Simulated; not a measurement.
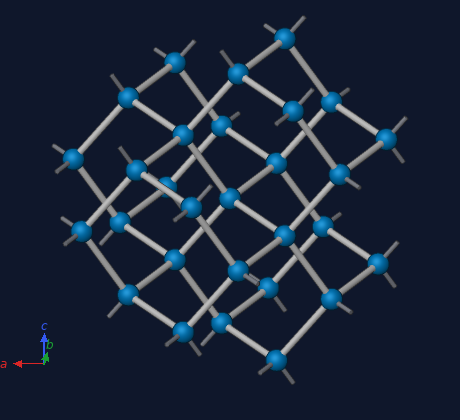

The net above was derived from one of the structures below (computed or model cells, partly hypothetical) by pruning terminal atoms and folding two-connected atoms into edges (only the bonds listed count; of a layer or chain structure one layer or chain is shown).

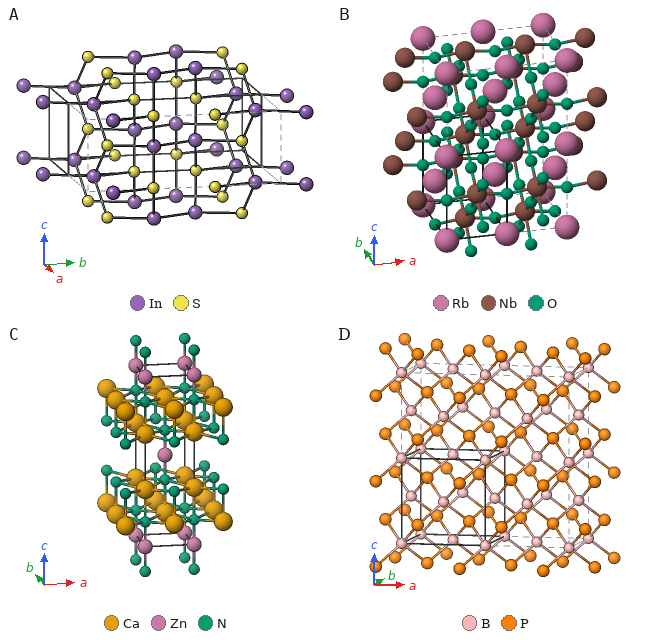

A: InS (bonds: In–In below 3.2 Å and In–S below 2.9 Å)
B: RbNbO₃ (bonds: Nb–O below 2.5 Å)
C: Ca₂ZnN₂ (bonds: Ca–N below 2.8 Å and N–Zn below 2 Å)
D: BP (bonds: B–P below 2.2 Å)
All are geometries used in or obtained from electronic-structure calculations.

Which structure gives this net?

D, BP: a uninodal 4-connected, three-periodic net; B and P are 4-connected nodes. It is the dia net, known from diamond, zinc blende and cristobalite. The others give a binodal (3,4)-connected, three-periodic net (A), a uninodal 6-connected, three-periodic net (B) and a binodal (5,6)-connected, three-periodic net (C).

Of two of the runs behind this (inputs of 5 to 8 atoms), the shorter needed 39 s of wall time and the longer 92 s, on 2 threads of AMD EPYC 7R13 (Zen 3). The hosts were shared, and the program was a development build.
